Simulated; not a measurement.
# Ti₁₂B: geometry relaxation (part 2 of 3)

Ti₁₂B (slab, 13 atoms in the cell); DFT LDA, scalar-relativistic, plane waves, PAW, PAW set soft_1, no spin polarisation; cutoff 420 eV, 6×6×1 k-mesh, Gaussian smearing of 0.1 eV. The structure derives from an entry of the Crystallography Open Database. The input holds or restrains some coordinates.

Geometry of the input (Å; fractional positions):
```
5.6584  0.0000  0.0000
-2.8292  4.9003  0.0000
0.0000  0.0000  19.8826
Ti 0.3333  0.1667  0.2012
Ti 0.3333  0.6667  0.2012
Ti 0.8333  0.1667  0.2012
Ti 0.8333  0.6667  0.2012
Ti 0.1667  0.3333  0.3114
Ti 0.1667  0.8333  0.3114
Ti 0.6667  0.3333  0.3114
Ti 0.6667  0.8333  0.3114
Ti 0.0000  0.0000  0.4216
Ti -0.0000  0.5000  0.4216
Ti 0.5000  0.0000  0.4216
Ti 0.5000  0.5000  0.4216
B  0.0833  0.3333  0.5021
```

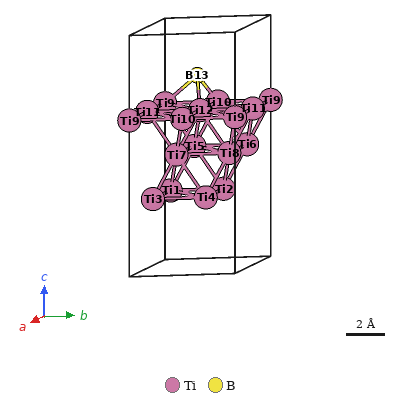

Fig. 1: The geometry at step 2 of the log (ball-and-stick view of the cell of the calculation, with the vacuum cut short, seen slightly off an axis; atoms are numbered from 1 in the order of the input).

What the program printed, continued
```
SCF iter   1: F=—  HF=-29543.779159 eV  |F-HF|=—  |Δ(HF+E_count)|=         —  Δρ=2.56e-3  dr2=2.34e-1  ethr=1.58e-3  p=-0.095 e·Å  D=-3.12e-2 V/Å  ΔV_dip=0.62 eV  dr2_dipole=7.10e-2  V_vac-E_F(+/−)=5.47/4.85 eV  ⟨swp⟩=2.0  Hψ=2322  notcnv=0  defer=17
efield: sawtooth ramp at fractional position 0.8316 (handed on by an earlier solve), width 0.0400; the density the first Hamiltonian is built on has a dipole p = -0.095 e·Å; the dipole correction subtracts the counter field D = -3.12e-2 V/Å, which shifts the + side's vacuum level by +0.62 eV against the − side's; the planar-averaged density in the ramp window peaks in size at 4.2e-6 e/Å³
preconditioner: auto → LDOS  [metal: Δε(μ)=0.008 eV  Ē_g=2.370 eV  σ=0.100 eV  W_gap=0.05  n_scr=78 (ndim 8)  ℏωp=11.3 eV  f_vac=0.549  D(μ)=22.43/eV (n_scr^D=190)  β→1.0]
SCF iter   2: F=—  HF=-29543.771520 eV  |F-HF|=—  |Δ(HF+E_count)|=   7.64e-3  Δρ=1.06e-3  dr2=7.35e-3  ethr=1.59e-4  p=-0.095 e·Å  D=-3.13e-2 V/Å  ΔV_dip=0.62 eV  dr2_dipole=1.29e-6  V_vac-E_F(+/−)=5.46/4.84 eV  ⟨swp⟩=2.0  Hψ=2143  notcnv=0  defer=29
SCF iter   3: F=—  HF=-29543.770963 eV  |F-HF|=—  |Δ(HF+E_count)|=   5.57e-4  Δρ=4.67e-4  dr2=3.32e-3  ethr=5.00e-6  p=-0.095 e·Å  D=-3.13e-2 V/Å  ΔV_dip=0.62 eV  dr2_dipole=3.90e-4  V_vac-E_F(+/−)=5.46/4.84 eV  ⟨swp⟩=3.0  Hψ=3185  notcnv=0  defer=29
SCF iter   4: F=—  HF=-29543.770641 eV  |F-HF|=—  |Δ(HF+E_count)|=   3.22e-4  Δρ=1.77e-4  dr2=5.64e-4  ethr=2.26e-6  p=-0.095 e·Å  D=-3.10e-2 V/Å  ΔV_dip=0.62 eV  dr2_dipole=9.13e-5  V_vac-E_F(+/−)=5.46/4.84 eV  ⟨swp⟩=2.0  Hψ=2201  notcnv=0  defer=29
SCF iter   5: F=—  HF=-29543.770603 eV  |F-HF|=—  |Δ(HF+E_count)|=   3.84e-5  Δρ=4.08e-5  dr2=2.82e-5  ethr=3.83e-7  p=-0.094 e·Å  D=-3.09e-2 V/Å  ΔV_dip=0.61 eV  dr2_dipole=2.71e-6  V_vac-E_F(+/−)=5.46/4.84 eV  ⟨swp⟩=2.0  Hψ=2263  notcnv=0  defer=29
SCF iter   6: F=-29543.770601 eV  HF=-29543.770602 eV  |F-HF|=1.47e-6  |Δ(HF+E_count)|=   8.13e-7  Δρ=1.45e-5  dr2=2.63e-6  ethr=9.90e-9  p=-0.094 e·Å  D=-3.08e-2 V/Å  ΔV_dip=0.61 eV  dr2_dipole=4.23e-8  V_vac-E_F(+/−)=5.45/4.84 eV  ⟨swp⟩=21.4  Hψ=18151  notcnv=0
SCF 3 converged in 6 iterations: F = -29543.770601 eV  dr2 = 2.63e-6
relax step   3: F+E_penalty+E_count = -29543.77060061 eV  Δ(F+E_penalty+E_count) = -1.039e-2 eV  max|allowed force component| = 3.305e-2 eV/Å  Δτ_max = 0.0460 Å  (6 SCF iters, dr2 threshold 1.46e-5 eV, accepted)
SCF iter   1: F=—  HF=-29543.770477 eV  |F-HF|=—  |Δ(HF+E_count)|=         —  Δρ=1.52e-4  dr2=8.66e-4  ethr=5.88e-6  p=-0.094 e·Å  D=-3.08e-2 V/Å  ΔV_dip=0.61 eV  dr2_dipole=2.88e-4  V_vac-E_F(+/−)=5.45/4.84 eV  ⟨swp⟩=1.0  Hψ=2220  notcnv=0
efield: sawtooth ramp at fractional position 0.8316 (handed on by an earlier solve), width 0.0400; the density the first Hamiltonian is built on has a dipole p = -0.094 e·Å; the dipole correction subtracts the counter field D = -3.08e-2 V/Å, which shifts the + side's vacuum level by +0.61 eV against the − side's; the planar-averaged density in the ramp window peaks in size at 4.2e-6 e/Å³
preconditioner: auto → LDOS  [metal: Δε(μ)=0.016 eV  Ē_g=2.366 eV  σ=0.100 eV  W_gap=0.09  n_scr=78 (ndim 8)  ℏωp=11.3 eV  f_vac=0.549  D(μ)=23.05/eV (n_scr^D=214)  β→1.0]
SCF iter   2: F=—  HF=-29543.770448 eV  |F-HF|=—  |Δ(HF+E_count)|=   2.93e-5  Δρ=5.35e-5  dr2=1.70e-5  ethr=5.89e-7  p=-0.094 e·Å  D=-3.07e-2 V/Å  ΔV_dip=0.61 eV  dr2_dipole=8.61e-7  V_vac-E_F(+/−)=5.45/4.84 eV  ⟨swp⟩=1.8  Hψ=2076  notcnv=0
SCF iter   3: F=—  HF=-29543.770654 eV  |F-HF|=—  |Δ(HF+E_count)|=   2.06e-4  Δρ=3.01e-5  dr2=1.07e-5  ethr=1.15e-8  p=-0.093 e·Å  D=-3.07e-2 V/Å  ΔV_dip=0.61 eV  dr2_dipole=9.80e-7  V_vac-E_F(+/−)=5.45/4.84 eV  ⟨swp⟩=3.0  Hψ=3492  notcnv=0
SCF iter   4: F=—  HF=-29543.770653 eV  |F-HF|=—  |Δ(HF+E_count)|=   1.06e-6  Δρ=4.63e-6  dr2=1.77e-7  ethr=7.26e-9  p=-0.093 e·Å  D=-3.07e-2 V/Å  ΔV_dip=0.61 eV  dr2_dipole=2.65e-9  V_vac-E_F(+/−)=5.45/4.84 eV  ⟨swp⟩=2.0  Hψ=2331  notcnv=0
SCF iter   5: F=-29543.770653 eV  HF=-29543.770653 eV  |F-HF|=1.17e-8  |Δ(HF+E_count)|=   1.21e-7  Δρ=1.64e-6  dr2=1.91e-8  ethr=6.80e-11  p=-0.093 e·Å  D=-3.07e-2 V/Å  ΔV_dip=0.61 eV  dr2_dipole=9.22e-14  V_vac-E_F(+/−)=5.45/4.84 eV  ⟨swp⟩=14.7  Hψ=13402  notcnv=0
SCF 4 converged in 5 iterations: F = -29543.770653 eV  dr2 = 1.91e-8
relax step   4: F+E_penalty+E_count = -29543.77065337 eV  Δ(F+E_penalty+E_count) = -5.276e-5 eV  max|allowed force component| = 2.112e-3 eV/Å  Δτ_max = 0.0028 Å  (5 SCF iters, accepted)
WARN: The output density's exchange-correlation potential varies sharply where the density is thin. Do not read a vacuum level from v_tot or v_xc, or from such a field of the output density. On a cell that repeats whose density bears no net charge and no dipole along the vacuum's axis use v_es (v_loc + v_h of the components); under efield.dipole_correction with no amplitude use v_es + v_field, which holds any external_charges[].barrier, or the levels of the report's work_function block, which leave it out; under a non-zero efield.amplitude the vacuum is tilted and has no level; on a cell that repeats and bears such a dipole with no correction it is tilted too, and efield.dipole_correction with no amplitude gives each side of its ramp a level where efield: is served; in a cell that repeats whose density bears a net charge (total_charge, or a fill off its count) it is curved and has none; of a slab under crystal.periodic whose density bears no net charge use v_es, which has a level on each side, short of where the two are joined; of another it falls or rises all the way out and has none; of a slab beside external_charges read slab_vacuum_level instead, which it has where they leave it neutral. The grid or the basis barely resolves most such structure, and the values can differ between equally converged runs; as a rule a tighter scf.convergence.dr2_threshold does not remove it. Where the density itself ripples (under the LDA too) a higher basis.ecutwfc lessens it. The files hold the spikes' plane waves up to the density's cutoff. Files: v_tot_of_output_density and the like, and their columns of v_z.tsv (output.write_potential); v_xc_of_output_density and the like, and their columns of v_comp_z.tsv (output.write_potential_components). Measured: with its Gaussian average of σ = 0.25 Å subtracted twice, the exchange-correlation potential is over 0.1 eV at 218 of the grid points where the equally averaged density (valence and model cores) is under 1e-3 e/Å³, and 0.211 eV at the most among them, at an averaged density of 8.3e-6 e/Å³. The input density's (outcome.potential() and, of a run that writes arrays, v_tot and v_xc) is over 0.1 eV, so measured, at 217 points of its own thin density, 0.210 eV at the most. See output.write_potential in the manual, Limitations
SCF converged after 5 iterations
Free energy (F): -29543.770653 eV
Harris-Foulkes:  -29543.770653 eV  (|F-HF|=1.17e-8)
Internal energy: -29543.655567 eV  (E = F + TS)
E sigma→0 (E₀):  -29543.713110 eV
Entropy (-TS):   -0.115086 eV (-8.853 meV/atom)
Fermi energy:    1.906407 eV
Dipole field:    D = -0.030682 V/Å  (p = -0.093479 e·Å, saw-weighted, corrected)
Work function:   Φ+ = 5.4513 eV   Φ− = 4.8412 eV
Levels:          The Fermi level and band energies are counted from a zero that moves with the ramp; work functions are not
--- Per-component energies (eV) ---
  E_band       = -3485.118827
  E_kinetic    = 3440.481460
  E_local      = -115294.698278  (includes V_loc(G=0)·N_el)
  E_nonlocal   = 798.304536
  E_hartree    = 55732.906475
  E_xc         = -1411.437485
  E_vxc        = -1775.452397  (∫ρ·V_xc dr)
  E_paw        = -12006.703592  (= ΣΔE_a)
  E_vpaw       = -2116.296232  (= ΣTr[D̂ρ^β])
  E_aug_tail   = -0.000942  (compensation charges beyond the density's cutoff)
  E_efield     = 0.001434  (sawtooth field / dipole correction)
  E_vefield    = -3.268339  (∫n·V_field dr)
  E_ewald      = 39193.533582
  E_core_change = 3.957243  (= ΣΔE_core)
  E_smearing   = -0.115086  (= −TS)
  E_closure    = -0.000000  (closes the sum)
  Σ components = -29543.770653   (vs F -29543.770653, Δ=0.00e0)
--- Forces (eV/Å), atoms counted from 1 ---
  atom   1  Ti    -0.06050433     0.06087428     0.08623890
  atom   2  Ti     0.00743406    -0.06709484     0.09693641
  atom   3  Ti     0.01931094     0.02695162     0.07552176
  atom   4  Ti    -0.00910267    -0.00350069     0.10883926
  atom   5  Ti     0.22644659    -0.04484689    -0.77283554
  atom   6  Ti     0.06071463     0.09665328    -0.33290995
  atom   7  Ti    -0.11644132    -0.10888554    -0.26072332
  atom   8  Ti    -0.10498944    -0.01717491    -0.23293576
  atom   9  Ti    -0.11798246     0.47636909     0.61211397
  atom  10  Ti    -1.15365002     0.80799824    -1.30986575
  atom  11  Ti     0.53035828     0.17966101     0.96069815
  atom  12  Ti    -1.01112373    -0.58492687     0.96708130
  atom  13  B      1.72954445    -0.82208626     0.00211166
  max |Σ_I F_I| component: 2.71e-4 eV/Å
--- Band table (eV; the first three rows and the last of 20) ---
  k-point 0: bands = ["-54.2338", "-54.2019", "-54.0913", "-54.0767", "-54.0733", "-54.0684", "-53.9397", "-53.8713", "-53.7875", "-53.7818", "-53.7646", "-53.5872", "-31.1515", "-31.1375", "-31.1294", "-31.1135", "-31.0553", "-31.0110", "-30.9993", "-30.9715", "-30.9642", "-30.9363", "-30.8259", "-30.7183", "-30.6450", "-30.5975", "-30.5682", "-30.5642", "-30.5599", "-30.5278", "-30.5180", "-30.4955", "-30.4702", "-30.4025", "-30.3951", "-30.3917", "-30.3802", "-30.3275", "-30.3007", "-30.2518", "-30.2389", "-30.2342", "-30.2052", "-30.1267", "-30.1204", "-30.0884", "-30.0646", "-30.0480", "-4.2501", "-3.2345", "-1.7535", "-0.9624", "-0.8067", "-0.7922", "-0.7193", "-0.6117", "-0.5498", "-0.4561", "-0.1516", "-0.0936", "-0.0084", "0.1064", "0.1278", "0.1512", "0.7657", "0.9379", "1.0201", "1.5900", "1.7583", "1.8097", "1.9168", "2.3270", "2.3979", "2.4982", "2.6140", "2.6236", "2.6892", "2.7231", "2.7420", "2.7886", "2.7925", "2.8255", "2.8304", "2.8868", "2.9531", "3.0319", "3.1165", "3.2086", "3.3670"]
  k-point 1: bands = ["-54.2298", "-54.1941", "-54.0927", "-54.0829", "-54.0745", "-54.0699", "-53.9396", "-53.8665", "-53.7910", "-53.7834", "-53.7659", "-53.5878", "-31.1217", "-31.1121", "-31.1003", "-31.0918", "-31.0247", "-30.9937", "-30.9750", "-30.9528", "-30.9419", "-30.9070", "-30.8249", "-30.7315", "-30.6623", "-30.6128", "-30.5926", "-30.5817", "-30.5553", "-30.5492", "-30.5145", "-30.4863", "-30.4700", "-30.4455", "-30.4149", "-30.4030", "-30.3793", "-30.3203", "-30.3017", "-30.2671", "-30.2466", "-30.2395", "-30.2122", "-30.1491", "-30.1253", "-30.1047", "-30.0861", "-30.0593", "-4.1049", "-3.0846", "-1.6121", "-0.8316", "-0.8014", "-0.6818", "-0.6649", "-0.5965", "-0.4595", "-0.3604", "-0.0276", "0.0733", "0.1482", "0.2125", "0.2360", "0.2600", "0.7861", "0.9651", "1.0761", "1.4647", "1.7383", "1.7768", "1.8823", "2.2531", "2.3066", "2.3211", "2.3761", "2.5287", "2.5869", "2.6091", "2.6682", "2.7439", "2.7576", "2.8074", "2.8285", "2.9068", "2.9282", "2.9521", "2.9955", "3.0984", "3.2283"]
  k-point 2: bands = ["-54.2221", "-54.1718", "-54.1071", "-54.0945", "-54.0749", "-54.0705", "-53.9398", "-53.8529", "-53.8053", "-53.7842", "-53.7673", "-53.5890", "-31.0690", "-31.0536", "-31.0475", "-31.0043", "-30.9606", "-30.9504", "-30.9143", "-30.9009", "-30.8895", "-30.8436", "-30.8120", "-30.7590", "-30.7077", "-30.6764", "-30.6477", "-30.6289", "-30.6011", "-30.5666", "-30.5238", "-30.5171", "-30.4622", "-30.4478", "-30.4362", "-30.4248", "-30.3681", "-30.3474", "-30.3222", "-30.2994", "-30.2787", "-30.2351", "-30.2282", "-30.2071", "-30.1612", "-30.1341", "-30.1004", "-30.0717", "-3.7800", "-2.6593", "-1.3398", "-1.1724", "-0.6099", "-0.3880", "-0.3706", "-0.3101", "-0.1998", "-0.1176", "0.2078", "0.3944", "0.4933", "0.5289", "0.5410", "0.6070", "0.8521", "1.0089", "1.1734", "1.3733", "1.5059", "1.5835", "1.6578", "1.8009", "1.8854", "1.9772", "2.0555", "2.1909", "2.3082", "2.3340", "2.4051", "2.4568", "2.5181", "2.5722", "2.6367", "2.6999", "2.8713", "2.9107", "2.9705", "3.0296", "3.0679"]
  k-point 19: bands = ["-54.2163", "-54.1429", "-54.1366", "-54.1002", "-54.0765", "-54.0693", "-53.9364", "-53.8394", "-53.8218", "-53.7819", "-53.7690", "-53.5900", "-31.0439", "-31.0137", "-31.0004", "-30.9749", "-30.9124", "-30.8963", "-30.8793", "-30.8616", "-30.8490", "-30.8070", "-30.7687", "-30.7639", "-30.7560", "-30.7238", "-30.7135", "-30.7018", "-30.6543", "-30.5890", "-30.5692", "-30.4872", "-30.4705", "-30.4516", "-30.4269", "-30.3744", "-30.3713", "-30.3591", "-30.3415", "-30.3203", "-30.3143", "-30.2701", "-30.2380", "-30.2028", "-30.1775", "-30.1401", "-30.1051", "-30.0905", "-3.5768", "-2.0932", "-1.9154", "-0.9440", "-0.6169", "-0.1672", "-0.1398", "-0.0267", "-0.0030", "0.1010", "0.2736", "0.4475", "0.6656", "0.8052", "0.8282", "0.8806", "0.9548", "1.0455", "1.2030", "1.3181", "1.3845", "1.4562", "1.4722", "1.5706", "1.6203", "1.7535", "1.8828", "1.8877", "1.9140", "2.0274", "2.1593", "2.2195", "2.2970", "2.4091", "2.5442", "2.6017", "2.6697", "2.7607", "3.0318", "3.1023", "3.1082"]
--- Relaxed structure (4 steps of the walk, 4 accepted, 0 SCFs on fresh bases) ---
  F+E_penalty+E_count = -29543.77065337 eV   max|allowed force component| = 2.112e-3 eV/Å
  atoms:
    - { symbol: Ti, position: [0.3333333333, 0.1666666667, 0.2011804326] }
    - { symbol: Ti, position: [0.3333333333, 0.6666666667, 0.2011804326] }
    - { symbol: Ti, position: [0.8333333333000001, 0.1666666667, 0.2011804326] }
    - { symbol: Ti, position: [0.8333333333, 0.6666666667, 0.2011804326] }
    - { symbol: Ti, position: [0.1666666667, 0.3333333333, 0.31139661170000005] }
    - { symbol: Ti, position: [0.16666666669999994, 0.8333333332999999, 0.31139661170000005] }
    - { symbol: Ti, position: [0.6666666667, 0.3333333333, 0.31139661170000005] }
    - { symbol: Ti, position: [0.6666666666999999, 0.8333333332999999, 0.31139661170000005] }
    - { symbol: Ti, position: [0.0, 0.0, 0.4216062564] }
    - { symbol: Ti, position: [-2.7755575615628914e-17, 0.49999999999999994, 0.4216062564] }
    - { symbol: Ti, position: [0.5, 0.0, 0.4216062564] }
    - { symbol: Ti, position: [0.5, 0.49999999999999994, 0.4216062564] }
    - { symbol: B, position: [0.0833333333, 0.3333333333, 0.49548387251697656] }
```

Trajectory as extended XYZ (Å, eV, eV/Å), 4 frames, from step=1 to step=4
```
13
Lattice="5.6584 0.0000 0.0000 -2.8292 4.9003 0.0000 0.0000 0.0000 19.8826" Properties=species:S:1:pos:R:3:forces:R:3 step=1 energy=-29543.68037
Ti    1.4146    0.8167    4.0000   -0.0479   0.0515   0.0847
Ti    0.0000    3.2669    4.0000    0.0101  -0.0445   0.0943
Ti    4.2438    0.8167    4.0000    0.0024   0.0113   0.0635
Ti    2.8292    3.2669    4.0000   -0.0171  -0.0014   0.1004
Ti    0.0000    1.6334    6.1914    0.1972  -0.0348  -0.6996
Ti   -1.4146    4.0836    6.1914    0.0599   0.0842  -0.3505
Ti    2.8292    1.6334    6.1914   -0.0913  -0.0932  -0.2725
Ti    1.4146    4.0836    6.1914   -0.0922  -0.0138  -0.2495
Ti    0.0000    0.0000    8.3826   -0.1712   0.6979   0.8700
Ti   -1.4146    2.4502    8.3826   -0.4569   0.2366  -0.3424
Ti    2.8292    0.0000    8.3826    0.4963   0.1496   0.9721
Ti    1.4146    2.4502    8.3826   -0.9998  -0.5675   1.0387
B    -0.4715    1.6334    9.9826    1.1108  -0.4760  -1.3083
13
Lattice="5.6584 0.0000 0.0000 -2.8292 4.9003 0.0000 0.0000 0.0000 19.8826" Properties=species:S:1:pos:R:3:forces:R:3 step=2 energy=-29543.76021
Ti    1.4146    0.8167    4.0000   -0.0566   0.0578   0.0864
Ti    0.0000    3.2669    4.0000    0.0078  -0.0603   0.0961
Ti    4.2438    0.8167    4.0000    0.0141   0.0224   0.0712
Ti    2.8292    3.2669    4.0000   -0.0113  -0.0030   0.1065
Ti    0.0000    1.6334    6.1914    0.2171  -0.0415  -0.7483
Ti   -1.4146    4.0836    6.1914    0.0610   0.0939  -0.3408
Ti    2.8292    1.6334    6.1914   -0.1088  -0.1044  -0.2659
Ti    1.4146    4.0836    6.1914   -0.1016  -0.0159  -0.2398
Ti    0.0000    0.0000    8.3826   -0.1389   0.5638   0.7103
Ti   -1.4146    2.4502    8.3826   -0.8900   0.5907  -0.9528
Ti    2.8292    0.0000    8.3826    0.5193   0.1695   0.9681
Ti    1.4146    2.4502    8.3826   -1.0125  -0.5819   0.9977
B    -0.4715    1.6334    9.8947    1.4997  -0.6908  -0.4826
13
Lattice="5.6584 0.0000 0.0000 -2.8292 4.9003 0.0000 0.0000 0.0000 19.8826" Properties=species:S:1:pos:R:3:forces:R:3 step=3 energy=-29543.77060
Ti    1.4146    0.8167    4.0000   -0.0609   0.0612   0.0858
Ti    0.0000    3.2669    4.0000    0.0076  -0.0677   0.0968
Ti    4.2438    0.8167    4.0000    0.0198   0.0272   0.0757
Ti    2.8292    3.2669    4.0000   -0.0091  -0.0035   0.1088
Ti    0.0000    1.6334    6.1914    0.2267  -0.0449  -0.7743
Ti   -1.4146    4.0836    6.1914    0.0608   0.0965  -0.3321
Ti    2.8292    1.6334    6.1914   -0.1166  -0.1091  -0.2601
Ti    1.4146    4.0836    6.1914   -0.1053  -0.0172  -0.2326
Ti    0.0000    0.0000    8.3826   -0.1168   0.4713   0.6063
Ti   -1.4146    2.4502    8.3826   -1.1705   0.8218  -1.3327
Ti    2.8292    0.0000    8.3826    0.5312   0.1804   0.9604
Ti    1.4146    2.4502    8.3826   -1.0116  -0.5854   0.9655
B    -0.4715    1.6334    9.8487    1.7445  -0.8306   0.0331
13
Lattice="5.6584 0.0000 0.0000 -2.8292 4.9003 0.0000 0.0000 0.0000 19.8826" Properties=species:S:1:pos:R:3:forces:R:3 step=4 energy=-29543.77065
Ti    1.4146    0.8167    4.0000   -0.0605   0.0609   0.0862
Ti    0.0000    3.2669    4.0000    0.0074  -0.0671   0.0969
Ti    4.2438    0.8167    4.0000    0.0193   0.0270   0.0755
Ti    2.8292    3.2669    4.0000   -0.0091  -0.0035   0.1088
Ti    0.0000    1.6334    6.1914    0.2264  -0.0448  -0.7728
Ti   -1.4146    4.0836    6.1914    0.0607   0.0967  -0.3329
Ti    2.8292    1.6334    6.1914   -0.1164  -0.1089  -0.2607
Ti    1.4146    4.0836    6.1914   -0.1050  -0.0172  -0.2329
Ti    0.0000    0.0000    8.3826   -0.1180   0.4764   0.6121
Ti   -1.4146    2.4502    8.3826   -1.1537   0.8080  -1.3099
Ti    2.8292    0.0000    8.3826    0.5304   0.1797   0.9607
Ti    1.4146    2.4502    8.3826   -1.0111  -0.5849   0.9671
B    -0.4715    1.6334    9.8515    1.7295  -0.8221   0.0021
```

Key numbers

| quantity | value |
| --- | --- |
| outcome | converged under the restraints of the input |
| electrons treated | 147 |
| free energy | −29543.7707 eV |
| work function, top face | 5.45 eV |
| work function, bottom face | 4.84 eV |
| Fermi energy | 1.906 eV |
| gap on the k-point mesh | none (metallic) |
| final volume | 551.31 Å³ |
| work function (upper face) | 5.45 eV |
| largest force (length of the vector) at the end, held atoms and coordinates included | 1.923 eV/Å |
| hardware | 2 threads of Intel Xeon (Granite Rapids), 144 GiB of memory available, shared host |
| wall time | 1.8 min (CPU time 3.6 min) |
| peak memory | 1.4 GiB |
